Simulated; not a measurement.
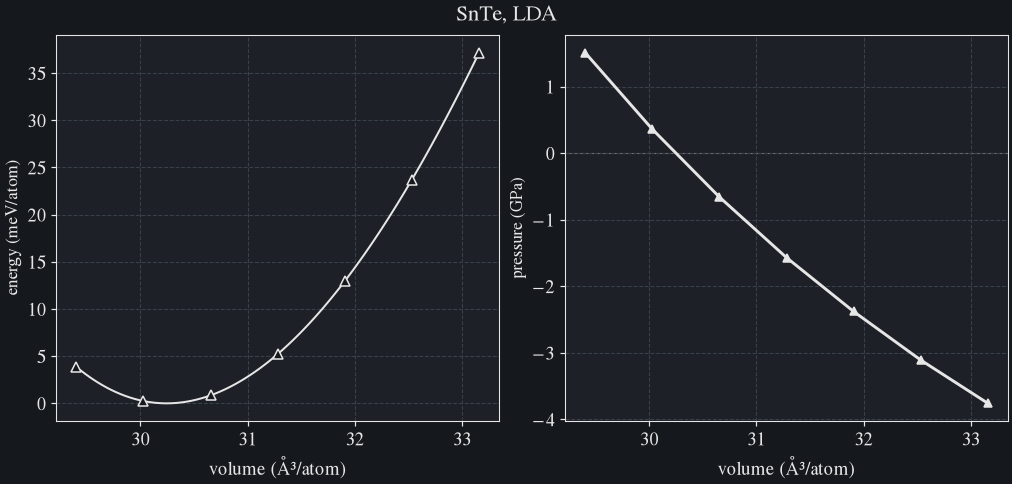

The plot gives the computed energy and pressure against volume for SnTe, space group Fm-3m (No. 225).

The given structure:
```xyz
2
Lattice="0.0000 3.1509 3.1509 3.1509 0.0000 3.1509 3.1509 3.1509 0.0000" Properties=species:S:1:pos:R:3 pbc="T T T"
Te    3.1509    3.1509    3.1509
Sn    0.0000    0.0000    0.0000
```

Calculation: plane-wave DFT, no spin polarisation; energies at scaled volumes of the given cell, shape and fractions fixed, counted from the fit's minimum, third-order Birch-Murnaghan fit. Level: LDA.

k mesh 7×7×7; occupations Fermi–Dirac; smearing width 0.05 eV; potentials built-in PAW; wave cutoff 420 eV; density cutoff 1680 eV.

How stiff is the solid, and where is its volume at rest?

A third-order Birch–Murnaghan fit gives V0 = 30.25 Å³/atom, B0 = 50.2 GPa and B′ = 4.4.

Read off the course of the pressure.

It falls from 1.51 GPa at volume 29.40 Å³/atom to −3.76 GPa at 33.16 Å³/atom, and changes sign near 30.25 Å³/atom.

Time and hardware: the LDA equation of state behind this (2 atoms in its input) took 8.6 s (wall time) on 2 threads of Arm Neoverse V1. The host was shared, so the time is rough. The program was a development build.
